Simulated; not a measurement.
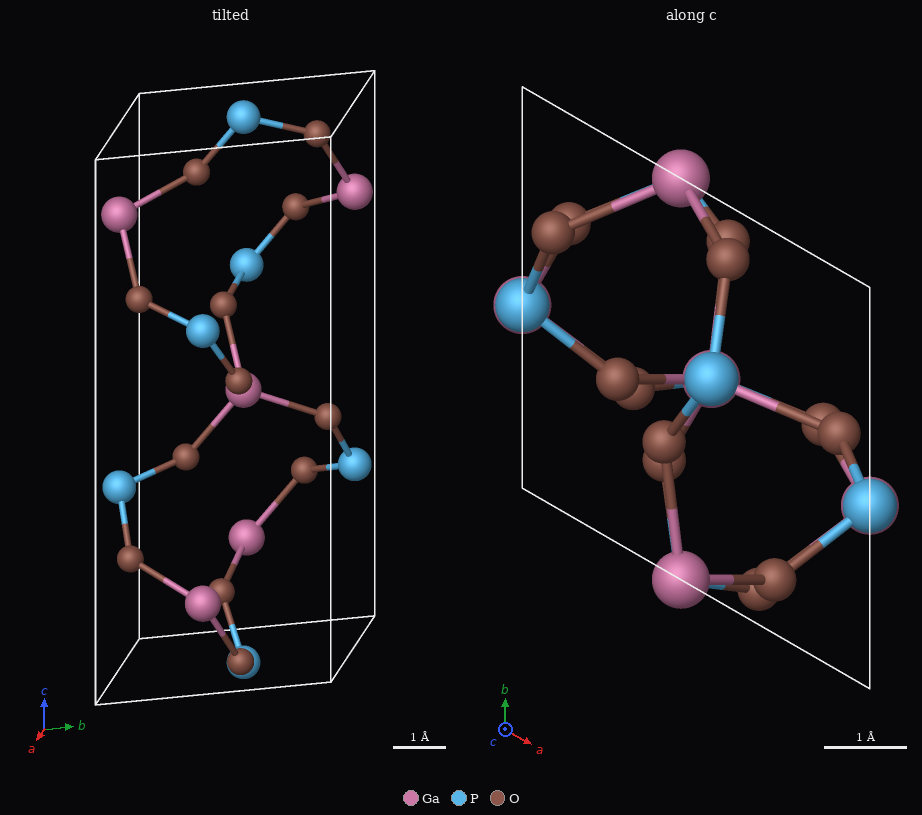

Structure drawing (ball-and-stick), viewed slightly off an axis and along the c axis. One conventional unit cell is framed, with atoms on its boundary repeated.

GaPO4, space group P3_121 (No. 152), a = 4.904 Å, b = 4.904 Å, c = 11.082 Å, α = 90.00°, β = 90.00°, γ = 120.00°. Its origin is a structure listed in the Materials Project. Earlier steps of the study may have refined or changed the cell and positions. It went into a calculation with the program.

This one geometry was computed with an electronic-structure code (DFT, plane waves, PAW) at five levels of theory: r2SCAN, PBE with spin-orbit coupling, PBE0, HSE06 and PBE. It was relaxed beforehand with r2SCAN.

Which level gives the highest pressure at this volume, and what does that say about its equilibrium volume?

Highest: PBE with spin-orbit coupling (6.2 GPa) and PBE (6.2 GPa), which points to the largest equilibrium volume. Lowest, with the smallest volume: r2SCAN (0.0 GPa), PBE0 (0.1 GPa) and HSE06 (0.2 GPa). Levels within 0.5 GPa of each other can't be told apart.

How does the band gap change with the level of theory?

PBE with spin-orbit coupling: a gap of 4.76 eV, indirect; PBE: a gap of 4.76 eV, indirect; r2SCAN: a gap of 5.41 eV, indirect; HSE06: a gap of 6.68 eV, indirect; PBE0: a gap of 7.44 eV, indirect.

Collect the results in a table.

| level | cutoff (eV) | k-mesh of the run's cell | gap (eV) | pressure (GPa) |
| --- | --- | --- | --- | --- |
| r2SCAN | 500 | 6×6×2 | 5.41 | 0.0 |
| PBE with spin-orbit coupling | 420 | 6×6×2 | 4.76 | 6.2 |
| PBE0 | 420 | 6×6×2 | 7.44 | 0.1 |
| HSE06 | 420 | 6×6×2 | 6.68 | 0.2 |
| PBE | 420 | 6×6×2 | 4.76 | 6.2 |

Gaps are taken on the k-mesh, the band path or extra points of each run.

Time and hardware: 5 timed runs behind this (inputs of 18 atoms) took 19 s to 3.7 min of wall time each (median 36 s), on one NVIDIA H100 GPU, with 2 threads of AMD EPYC 7R13 (Zen 3). For example: r2SCAN single point, 19 s; PBE band structure, 28 s; HSE06 single point, 3.6 min; PBE0 single point, 3.7 min. Each time covers all that its run computed. The hosts were shared, and the program was a development build.
